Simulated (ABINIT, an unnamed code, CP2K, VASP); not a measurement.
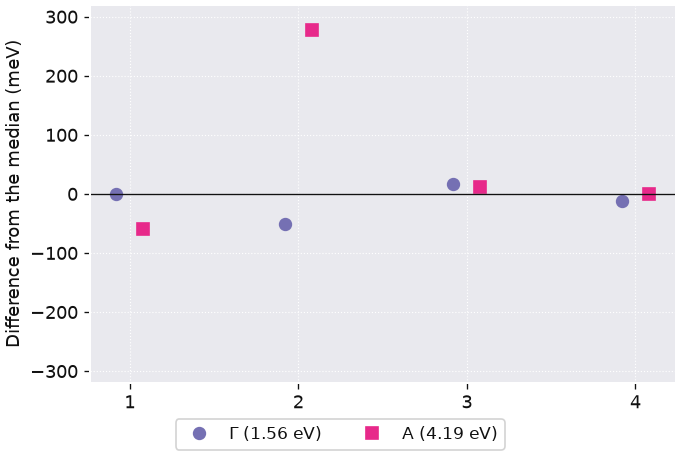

Lowest conduction level at each named k point, counted from the valence-band top at A, for La₂O₃, space group P1, 5 atoms in the cell, atoms moved at random, drawn with an rms of 0.05 Å; a = 6.27 Å, b = 6.27 Å, c = 3.30 Å, α = 90.00°, β = 90.00°, γ = 120.00°. Four programs ran PBE (no spin polarisation, no spin-orbit coupling) on the same cell and 5×5×8 k mesh. The plot shows each result less the median of the plane-wave and all-electron runs, which the legend gives. In reduced coordinates of the cell that was run, A is (0, 0, 0.5).

The programs are ABINIT, unnamed-code LAPW, CP2K and VASP. Which number lies farthest out, and which program is it likely to be?

Answer. Number 2, off by +278 meV at A; it is CP2K (local basis). The numbers: 1 unnamed-code LAPW; 2 CP2K; 3 VASP; 4 ABINIT.

The plane-wave and all-electron programs (unnamed-code LAPW, VASP and ABINIT) agree within 71 meV at these points. CP2K departs by up to +278 meV (at A).

```
    program          kind  valence electrons  Γ (eV)  A (eV)
unnamed-code LAPW  all-electron                  –   1.559   4.130
       CP2K   local basis                 40   1.508   4.468
       VASP   plane waves                 40   1.576   4.201
     ABINIT   plane waves                 40   1.547   4.190
```

Settings. all-electron LAPW, Fermi-Dirac smearing of 0.05 eV (unnamed code). GTH_POTENTIALS La GTH-PBE-q11; POTENTIAL_UZH O GTH-PBE-q6; TZVP-MOLOPT-SR-GTH, TZVP-MOLOPT-PBE-GTH basis, Fermi-Dirac smearing of 0.05 eV (CP2K 2026.2). VASP PAW PBE potentials, release 64 (La, O), 520 eV cutoff, Fermi-Dirac smearing of 0.05 eV (VASP 6.6.1). JTH PAW PBE v2.0, 626 eV cutoff, Fermi-Dirac smearing of 0.05 eV (ABINIT 10.8.3 (patched build)).

Spin-orbit coupling is left out, which matters for La. Semilocal functionals put the empty 4f levels of La too low. LDA, GGA and most meta-GGA functionals understate gaps. The cell comes from a database of computed structures, and whether it is the stable form of this composition wasn't checked. CP2K: the basis of atomic orbitals isn't converged, which shifts gaps and empty levels.

How long it took:

- ABINIT: on 1 thread of an Arm Neoverse V2, started by `abinit run.abi > log 2>&1`.
- unnamed code: 81 s of wall time on 4 threads of an Arm Neoverse V2, started by `dft run input.yaml --threads 4 --pin off --max-ram 14336MiB --backend cpu --events-out ev --progress --plain --runs-dir out`.
- CP2K: on 1 thread of an Arm Neoverse V2, started by `OMP_NUM_THREADS=1 cp2k.psmp -i la2o3_scf.inp -o la2o3_scf.out`.
- VASP: on 1 core of an Intel Xeon Platinum 8559C (Emerald Rapids), started by `mpirun -np 1 vasp_std > vasp.out`.

Each run was timed once on a host shared with other jobs, which can slow it. A time includes anything else that the run computed. The unnamed code was a development build.
